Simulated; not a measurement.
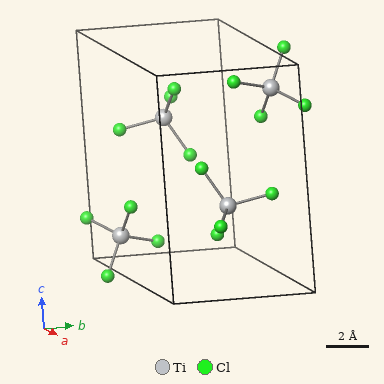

This ball-and-stick model is shown slightly off an axis. The outline marks the conventional unit cell. Finite groups of bonded atoms are drawn whole.

Size of the cell: a = 10.90 Å, b = 7.21 Å, c = 10.89 Å, α = 90.00°, β = 102.34°, γ = 90.00°.

Bonds shown: Cl–Ti up to 2.75 Å (cut-off distances).

The composition is TiCl4.

Q: Space group?

A: P2_1/c (No. 14), with Ti on 4e, Cl on 4e, Cl on 4e, Cl on 4e and Cl on 4e.

Q: Which atoms are bonded to Ti?

A: Each Ti has four Cl in a tetrahedral arrangement at about 2.2 Å.

Q: How many neighbours does Cl have, and of what kind?

A: Each Cl has one Ti at about 2.2 Å.

Q: What kind of network do the bonds form?

A: The bonds build separate TiCl4 groups.

It goes back to a structure listed in the Materials Project. The picture shows the end point of a geometry optimisation with the program, DFT PBE, scalar-relativistic, plane waves, PAW.

Cost: the PBE cell relaxation behind this (20 atoms in its input) took 9.8 min (wall time) on 4 threads of Arm Neoverse V2, with a peak memory of 3.1 GiB. The host was shared, and the program was a development build.
